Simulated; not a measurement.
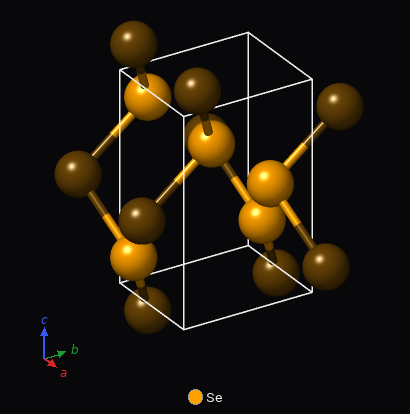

View slightly off an axis, drawn as a ball-and-stick model. The parallelepiped is the conventional unit cell. Bonds that leave the box are completed with the atoms at their other ends, in fainter colours.

A stick is drawn for Se–Se up to 2.78 Å (cut-off distances).

**Give the number of atoms in the outlined cell.**

3 (selenium), counting shared atoms by their share.

**Identify the space group.**

P3_221 (No. 154), with Se on 3b.

**Does the bonding give isolated units, chains, sheets or a framework?**

The bonds build Se chains along [001].

Origin of the cell: a structure as deposited in the Crystallography Open Database. The cell was then strained or its atoms displaced on purpose. A calculation with the program used it as input.

At this level of theory the cell isn't at rest (compressed, at 4 GPa and force components up to 0.9 eV/Å), so its distances can differ from those at equilibrium, the more so the softer the solid.

Time and hardware: the run behind this (3 atoms in its input) needed 6.8 s (wall time) on one thread of Intel Xeon Platinum 8488C (Sapphire Rapids), with a peak memory of 0.42 GiB. The host was shared, and the program was a development build.
